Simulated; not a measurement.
Run report: SnO2, geometry relaxation (part 2 of 2)

SnO2 (Pbcn, 12 atoms in the cell); DFT LDA, scalar-relativistic, plane waves, PAW, no spin polarisation; cutoff 420 eV, 6×6×6 k-mesh, Gaussian smearing of 0.02 eV. The structure derives from a Materials Project entry.

Geometry of the input (Å; fractional positions):
```
4.7351  0.0000  0.0000
0.0000  5.7509  0.0000
0.0000  0.0000  5.2471
Sn 0.5000  0.6654  0.7500
Sn 0.0000  0.8346  0.2500
Sn 0.5000  0.3346  0.2500
Sn 0.0000  0.1654  0.7500
O  0.7303  0.6071  0.0786
O  0.2303  0.8929  0.9214
O  0.7697  0.8929  0.5786
O  0.2697  0.6071  0.4214
O  0.7303  0.3929  0.5786
O  0.2303  0.1071  0.4214
O  0.7697  0.1071  0.0786
O  0.2697  0.3929  0.9214
```

```
basis re-selected at this cell: Δ(F+E_penalty+E_count) = +1.162e-3 eV, ΔP = -0.006 GPa vs the last step (what re-selecting the basis moved, of the pressure what is left beyond the Pulay correction that the steps carried, after the strain that the cell walked since its last selection, with what the two solves' SCF thresholds leave and, on support functions, any second-order correction that the steps lacked; it is no measure of the basis error at this ecutwfc). This SCF's stress stands 1.88e-2 GPa from its target on what of the cell is left free (relax.cell.stress_tol is 5.00e-2 GPa) and its largest allowed force component is 1.12e-3 eV/Å (relax.f_tol is 5.00e-3 eV/Å): within both
SCF converged after 5 iterations
Free energy (F): -27960.580964 eV
Harris-Foulkes:  -27960.580964 eV  (|F-HF|=7.28e-12)
Internal energy: -27960.580964 eV  (E = F + TS)
E sigma→0 (E₀):  -27960.580964 eV
Fermi energy:    9.990251 eV
--- Per-component energies (eV) ---
  E_band       = -217.302321
  E_kinetic    = 2163.565689
  E_local      = -5495.442689  (includes V_loc(G=0)·N_el)
  E_nonlocal   = 301.959285
  E_hartree    = 2865.653234
  E_xc         = -2084.636992
  E_vxc        = -1129.673277  (∫ρ·V_xc dr)
  E_paw        = -17205.115228  (= ΣΔE_a)
  E_vpaw       = -1789.037493  (= ΣTr[D̂ρ^β])
  E_aug_tail   = 0.020007  (compensation charges beyond the density's cutoff)
  E_ewald      = -8509.059235
  E_core_change = 2.474965  (= ΣΔE_core)
  E_smearing   = -0.000000  (= −TS)
  E_closure    = -0.000000  (closes the sum)
  Σ components = -27960.580964   (vs F -27960.580964, Δ=0.00e0)
--- Forces (eV/Å), atoms counted from 1 ---
  atom   1  Sn    -0.00000000    -0.00112478    -0.00000000
  atom   2  Sn     0.00000000     0.00112478    -0.00000000
  atom   3  Sn    -0.00000000     0.00112478     0.00000000
  atom   4  Sn     0.00000000    -0.00112478     0.00000000
  atom   5  O     -0.00075247    -0.00057981     0.00060189
  atom   6  O     -0.00075247     0.00057981    -0.00060189
  atom   7  O      0.00075247     0.00057981     0.00060189
  atom   8  O      0.00075247    -0.00057981    -0.00060189
  atom   9  O     -0.00075247     0.00057981     0.00060189
  atom  10  O     -0.00075247    -0.00057981    -0.00060189
  atom  11  O      0.00075247    -0.00057981     0.00060189
  atom  12  O      0.00075247     0.00057981    -0.00060189
  max |Σ_I F_I| component: 1.30e-18 eV/Å
--- Stress (GPa, compression-positive) ---
       -0.012610       0.000000       0.000000
        0.000000      -0.018795       0.000000
        0.000000       0.000000      -0.014872
  P = ⅓ Tr σ = -0.0154 GPa (-0.154 kbar)
--- Band table (eV; the first three rows and the last of 64) ---
  k-point 0: bands = ["-11.3220", "-11.1871", "-11.0975", "-10.7867", "-10.6466", "-10.4860", "-10.3708", "-10.3563", "-10.3126", "-10.2673", "-10.2491", "-10.2373", "-10.2062", "-10.2006", "-10.1583", "-10.1458", "-10.1394", "-10.1353", "-10.1221", "-10.1030", "-9.3828", "-7.5665", "-7.3036", "-7.2194", "-6.9080", "-5.6717", "-5.6103", "-5.4458", "1.2875", "2.2960", "2.4553", "4.0037", "4.3985", "4.7174", "4.9701", "6.2146", "6.2186", "6.3049", "6.4092", "7.0303", "7.1942", "7.1986", "7.7747", "7.8564", "8.1100", "8.3354", "8.6370", "8.6389", "8.6567", "9.0673", "9.1134", "9.2383", "10.7422", "15.4763", "15.5198", "16.0093", "16.2193", "17.1638", "17.9356", "19.2779", "19.3213", "19.4008", "20.0058", "20.4255"]
  k-point 1: bands = ["-11.2739", "-11.2304", "-11.1776", "-10.6741", "-10.5740", "-10.4783", "-10.4489", "-10.3634", "-10.3143", "-10.2671", "-10.2490", "-10.2410", "-10.2308", "-10.2065", "-10.1841", "-10.1423", "-10.1253", "-10.1216", "-10.1202", "-10.1090", "-9.2939", "-7.7375", "-7.2534", "-7.1452", "-6.9972", "-5.6177", "-5.5804", "-5.5344", "1.3470", "2.3101", "2.5330", "4.1482", "4.6272", "4.7866", "4.8822", "5.5540", "5.9634", "6.1998", "6.6819", "6.9411", "7.0143", "7.7364", "7.7940", "7.9132", "8.0829", "8.2597", "8.5147", "8.6071", "8.6387", "9.0678", "9.1163", "9.1494", "11.3972", "15.3534", "15.4668", "16.0458", "16.4166", "17.1488", "17.4729", "18.6797", "19.2819", "19.5558", "19.8990", "20.4475"]
  k-point 2: bands = ["-11.2965", "-11.2772", "-11.1344", "-10.6663", "-10.4941", "-10.4559", "-10.4359", "-10.3877", "-10.3181", "-10.2810", "-10.2630", "-10.2551", "-10.2155", "-10.2080", "-10.2058", "-10.1560", "-10.1271", "-10.1234", "-10.1153", "-10.1095", "-9.0313", "-8.1500", "-7.3087", "-7.1727", "-6.7464", "-5.8154", "-5.5278", "-5.5210", "1.5134", "2.0304", "3.2208", "4.3482", "4.6805", "4.9457", "5.1569", "5.2035", "5.4377", "5.5829", "6.0367", "7.1927", "7.2198", "7.3834", "8.0398", "8.1234", "8.1906", "8.3490", "8.5124", "8.5336", "8.7741", "9.0683", "9.0849", "9.1094", "12.5974", "14.7649", "15.4331", "15.6858", "16.9685", "17.3324", "17.4098", "17.6815", "18.5040", "19.6816", "20.3624", "20.6215"]
  k-point 63: bands = ["-11.1268", "-11.1268", "-11.1268", "-11.1268", "-10.5188", "-10.5188", "-10.5188", "-10.5188", "-10.2941", "-10.2941", "-10.2941", "-10.2941", "-10.1593", "-10.1593", "-10.1593", "-10.1593", "-10.1227", "-10.1227", "-10.1227", "-10.1227", "-7.5090", "-7.5090", "-7.5090", "-7.5090", "-6.3993", "-6.3993", "-6.3993", "-6.3993", "3.0086", "3.0086", "3.0086", "3.0086", "5.2295", "5.2295", "5.2295", "5.2295", "5.9135", "5.9135", "5.9135", "5.9135", "7.6246", "7.6246", "7.6246", "7.6246", "8.1848", "8.1848", "8.1848", "8.1848", "8.8623", "8.8623", "8.8623", "8.8623", "14.7334", "14.7334", "14.7334", "14.7334", "17.8791", "17.8791", "17.8791", "17.8791", "20.1195", "20.1195", "20.1195", "20.1195"]
--- Relaxed structure (6 steps of the walk, 6 accepted, 2 SCFs on fresh bases) ---
  F+E_penalty+E_count = -27960.58096383 eV   max|allowed force component| = 1.125e-3 eV/Å   (the final SCF, on the basis selected at the relaxed cell)
  cell:  # Å, volume = 139.4082 Å³
    - [4.703452292000273, 0.0, 0.0]
    - [0.0, 5.695172955158961, 0.0]
    - [0.0, 0.0, 5.204329529090018]
  atoms:
    - { symbol: Sn, position: [0.5, 0.6673206257348206, 0.7500000000000001] }
    - { symbol: Sn, position: [-1.8126720677016768e-20, 0.8326793742651792, 0.25] }
    - { symbol: Sn, position: [0.5, 0.3326793742651793, 0.25] }
    - { symbol: Sn, position: [-1.8126720677016768e-20, 0.1673206257348207, 0.7500000000000001] }
    - { symbol: O, position: [0.7310207139519539, 0.6049099344422509, 0.07763015182515444] }
    - { symbol: O, position: [0.23102071395195387, 0.8950900655577491, 0.9223698481748457] }
    - { symbol: O, position: [0.7689792860480462, 0.8950900655577491, 0.5776301518251545] }
    - { symbol: O, position: [0.2689792860480461, 0.6049099344422509, 0.4223698481748456] }
    - { symbol: O, position: [0.7310207139519539, 0.395090065557749, 0.5776301518251545] }
    - { symbol: O, position: [0.23102071395195387, 0.10490993444225104, 0.4223698481748456] }
    - { symbol: O, position: [0.7689792860480462, 0.10490993444225104, 0.07763015182515444] }
    - { symbol: O, position: [0.2689792860480461, 0.395090065557749, 0.9223698481748457] }
```

Trajectory as extended XYZ (Å, eV, eV/Å), 8 frames, from step=1 to step=8:
```
12
Lattice="4.7351 0.0000 0.0000 0.0000 5.7509 0.0000 0.0000 0.0000 5.2471" Properties=species:S:1:pos:R:3:forces:R:3 step=1 energy=-27960.52849 pressure_GPa=-4.76
Sn    2.3676    3.8269    3.9353    0.0000  -0.0452   0.0000
Sn    0.0000    4.7994    1.3118    0.0000   0.0452   0.0000
Sn    2.3676    1.9240    1.3118    0.0000   0.0452   0.0000
Sn    0.0000    0.9515    3.9353    0.0000  -0.0452   0.0000
O     3.4581    3.4915    0.4124   -0.0724  -0.0279  -0.0214
O     1.0905    5.1349    4.8347   -0.0724   0.0279   0.0214
O     3.6446    5.1349    3.0360    0.0724   0.0279  -0.0214
O     1.2770    3.4915    2.2111    0.0724  -0.0279   0.0214
O     3.4581    2.2594    3.0360   -0.0724   0.0279  -0.0214
O     1.0905    0.6161    2.2111   -0.0724  -0.0279   0.0214
O     3.6446    0.6161    0.4124    0.0724  -0.0279  -0.0214
O     1.2770    2.2594    4.8347    0.0724   0.0279   0.0214
12
Lattice="4.6879 0.0000 0.0000 0.0000 5.7012 0.0000 0.0000 0.0000 5.2130" Properties=species:S:1:pos:R:3:forces:R:3 step=2 energy=-27960.60279 pressure_GPa=0.30
Sn    2.3439    3.8016    3.9097    0.0000   0.0170   0.0000
Sn    0.0000    4.7502    1.3032    0.0000  -0.0170   0.0000
Sn    2.3439    1.8996    1.3032    0.0000  -0.0170   0.0000
Sn    0.0000    0.9510    3.9097    0.0000   0.0170   0.0000
O     3.4284    3.4479    0.4032    0.0145   0.0197   0.0172
O     1.0845    5.1039    4.8098    0.0145  -0.0197  -0.0172
O     3.6034    5.1039    3.0096   -0.0145  -0.0197   0.0172
O     1.2595    3.4479    2.2033   -0.0145   0.0197  -0.0172
O     3.4284    2.2533    3.0096    0.0145  -0.0197   0.0172
O     1.0845    0.5973    2.2033    0.0145   0.0197  -0.0172
O     3.6034    0.5973    0.4032   -0.0145   0.0197   0.0172
O     1.2595    2.2533    4.8098   -0.0145  -0.0197  -0.0172
12
Lattice="4.7049 0.0000 0.0000 0.0000 5.6989 0.0000 0.0000 0.0000 5.2048" Properties=species:S:1:pos:R:3:forces:R:3 step=3 energy=-27960.60212 pressure_GPa=0.02
Sn    2.3525    3.7998    3.9036    0.0000   0.0250   0.0000
Sn    0.0000    4.7485    1.3012    0.0000  -0.0250   0.0000
Sn    2.3525    1.8991    1.3012    0.0000  -0.0250   0.0000
Sn    0.0000    0.9504    3.9036    0.0000   0.0250   0.0000
O     3.4399    3.4486    0.4047   -0.0059   0.0020  -0.0019
O     1.0875    5.0997    4.8001   -0.0059  -0.0020   0.0019
O     3.6175    5.0997    3.0071    0.0059  -0.0020  -0.0019
O     1.2650    3.4486    2.1977    0.0059   0.0020   0.0019
O     3.4399    2.2503    3.0071   -0.0059  -0.0020  -0.0019
O     1.0875    0.5992    2.1977   -0.0059   0.0020   0.0019
O     3.6175    0.5992    0.4047    0.0059   0.0020  -0.0019
O     1.2650    2.2503    4.8001    0.0059  -0.0020   0.0019
12
Lattice="4.7043 0.0000 0.0000 0.0000 5.6969 0.0000 0.0000 0.0000 5.2069" Properties=species:S:1:pos:R:3:forces:R:3 step=4 energy=-27960.60229 pressure_GPa=0.01
Sn    2.3521    3.8012    3.9052    0.0000  -0.0119   0.0000
Sn    0.0000    4.7441    1.3017    0.0000   0.0119   0.0000
Sn    2.3521    1.8957    1.3017    0.0000   0.0119   0.0000
Sn    0.0000    0.9528    3.9052    0.0000  -0.0119   0.0000
O     3.4388    3.4468    0.4056   -0.0122  -0.0046  -0.0144
O     1.0866    5.0985    4.8013   -0.0122   0.0046   0.0144
O     3.6177    5.0985    3.0091    0.0122   0.0046  -0.0144
O     1.2655    3.4468    2.1978    0.0122  -0.0046   0.0144
O     3.4388    2.2500    3.0091   -0.0122   0.0046  -0.0144
O     1.0866    0.5984    2.1978   -0.0122  -0.0046   0.0144
O     3.6177    0.5984    0.4056    0.0122  -0.0046  -0.0144
O     1.2655    2.2500    4.8013    0.0122   0.0046   0.0144
12
Lattice="4.7036 0.0000 0.0000 0.0000 5.6985 0.0000 0.0000 0.0000 5.2072" Properties=species:S:1:pos:R:3:forces:R:3 step=5 energy=-27960.60219 pressure_GPa=-0.01
Sn    2.3518    3.8015    3.9054    0.0000   0.0029   0.0000
Sn    0.0000    4.7462    1.3018    0.0000  -0.0029   0.0000
Sn    2.3518    1.8969    1.3018    0.0000  -0.0029   0.0000
Sn    0.0000    0.9523    3.9054    0.0000   0.0029   0.0000
O     3.4380    3.4479    0.4049   -0.0006   0.0015  -0.0029
O     1.0863    5.0998    4.8022   -0.0006  -0.0015   0.0029
O     3.6173    5.0998    3.0085    0.0006  -0.0015  -0.0029
O     1.2655    3.4479    2.1987    0.0006   0.0015   0.0029
O     3.4380    2.2506    3.0085   -0.0006  -0.0015  -0.0029
O     1.0863    0.5987    2.1987   -0.0006   0.0015   0.0029
O     3.6173    0.5987    0.4049    0.0006   0.0015  -0.0029
O     1.2655    2.2506    4.8022    0.0006  -0.0015   0.0029
12
Lattice="4.7036 0.0000 0.0000 0.0000 5.6985 0.0000 0.0000 0.0000 5.2072" Properties=species:S:1:pos:R:3:forces:R:3 step=6 energy=-27960.58087 pressure_GPa=-0.24
Sn    2.3518    3.8015    3.9054    0.0000   0.0027   0.0000
Sn    0.0000    4.7462    1.3018    0.0000  -0.0027   0.0000
Sn    2.3518    1.8969    1.3018    0.0000  -0.0027   0.0000
Sn    0.0000    0.9523    3.9054    0.0000   0.0027   0.0000
O     3.4380    3.4479    0.4049   -0.0004   0.0016  -0.0030
O     1.0863    5.0998    4.8022   -0.0004  -0.0016   0.0030
O     3.6173    5.0998    3.0085    0.0004  -0.0016  -0.0030
O     1.2655    3.4479    2.1987    0.0004   0.0016   0.0030
O     3.4380    2.2506    3.0085   -0.0004  -0.0016  -0.0030
O     1.0863    0.5987    2.1987   -0.0004   0.0016   0.0030
O     3.6173    0.5987    0.4049    0.0004   0.0016  -0.0030
O     1.2655    2.2506    4.8022    0.0004  -0.0016   0.0030
12
Lattice="4.7035 0.0000 0.0000 0.0000 5.6952 0.0000 0.0000 0.0000 5.2043" Properties=species:S:1:pos:R:3:forces:R:3 step=7 energy=-27960.58213 pressure_GPa=-0.01
Sn    2.3517    3.8005    3.9032    0.0000  -0.0013   0.0000
Sn    0.0000    4.7423    1.3011    0.0000   0.0013   0.0000
Sn    2.3517    1.8947    1.3011    0.0000   0.0013   0.0000
Sn    0.0000    0.9529    3.9032    0.0000  -0.0013   0.0000
O     3.4383    3.4451    0.4040   -0.0007  -0.0006   0.0006
O     1.0866    5.0977    4.8003   -0.0007   0.0006  -0.0006
O     3.6169    5.0977    3.0062    0.0007   0.0006   0.0006
O     1.2651    3.4451    2.1982    0.0007  -0.0006  -0.0006
O     3.4383    2.2501    3.0062   -0.0007   0.0006   0.0006
O     1.0866    0.5975    2.1982   -0.0007  -0.0006  -0.0006
O     3.6169    0.5975    0.4040    0.0007  -0.0006   0.0006
O     1.2651    2.2501    4.8003    0.0007   0.0006  -0.0006
12
Lattice="4.7035 0.0000 0.0000 0.0000 5.6952 0.0000 0.0000 0.0000 5.2043" Properties=species:S:1:pos:R:3:forces:R:3 step=8 energy=-27960.58096 pressure_GPa=-0.02
Sn    2.3517    3.8005    3.9032    0.0000  -0.0011   0.0000
Sn    0.0000    4.7423    1.3011    0.0000   0.0011   0.0000
Sn    2.3517    1.8947    1.3011    0.0000   0.0011   0.0000
Sn    0.0000    0.9529    3.9032    0.0000  -0.0011   0.0000
O     3.4383    3.4451    0.4040   -0.0008  -0.0006   0.0006
O     1.0866    5.0977    4.8003   -0.0008   0.0006  -0.0006
O     3.6169    5.0977    3.0062    0.0008   0.0006   0.0006
O     1.2651    3.4451    2.1982    0.0008  -0.0006  -0.0006
O     3.4383    2.2501    3.0062   -0.0008   0.0006   0.0006
O     1.0866    0.5975    2.1982   -0.0008  -0.0006  -0.0006
O     3.6169    0.5975    0.4040    0.0008  -0.0006   0.0006
O     1.2651    2.2501    4.8003    0.0008   0.0006  -0.0006
```

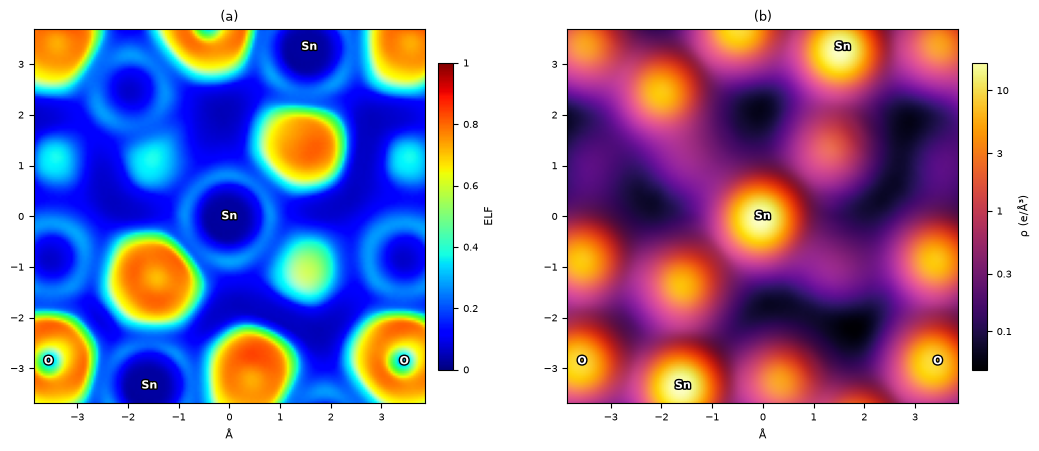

*(a) electron localisation function; (b) valence electron density on the (111) plane of the conventional cell.*

Atoms in the plane: Sn and O. Away from the nuclei the density in this plane falls to 0.05 e/Å³ at its lowest. In a PAW calculation such maps are meaningful between the atoms, not at the nuclei.

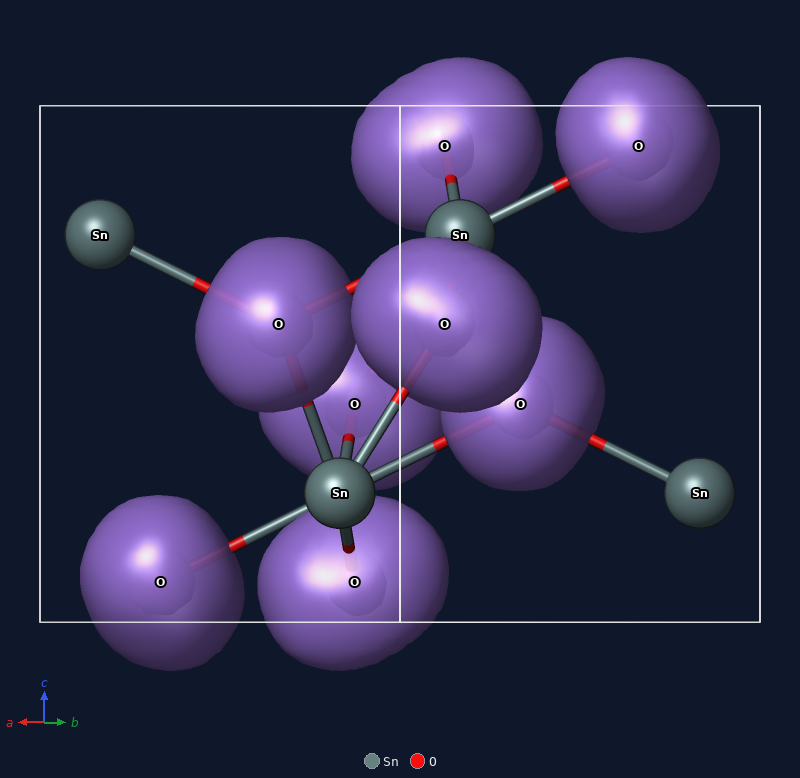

*Isosurface of the ELF at 0.65 (purple), seen along [110]. Only the valence region is drawn (cores and ρ < 0.01 e/Å³ removed). Sticks mark near contacts. The outline is the cell set on symmetry axes.*

Values along some short contacts: Sn–O (2.02 Å): the ELF is about 0.25 at the midpoint. Sn–O (2.10 Å): the ELF is about 0.25 at the midpoint.

Results in brief:

| quantity | value |
| --- | --- |
| outcome | converged |
| space group (tolerance 0.01 Å) | Pbcn (60) |
| electrons treated | 104 |
| free energy | −27960.5810 eV |
| Fermi energy | 9.990 eV |
| gap on the k-point mesh | 1.50 eV |
| pressure | −0.02 GPa |
| final volume | 139.41 Å³ |
| largest force (length of the vector) at the end | 0.001 eV/Å |
| final cell | a = 4.703 Å, b = 5.695 Å, c = 5.204 Å, α = 90.00°, β = 90.00°, γ = 90.00° |
| hardware | 2 threads of Arm Neoverse V2, 24 GiB of memory available, shared host |
| wall time | 2.7 min (CPU time 5.5 min) |
| peak memory | 0.69 GiB |
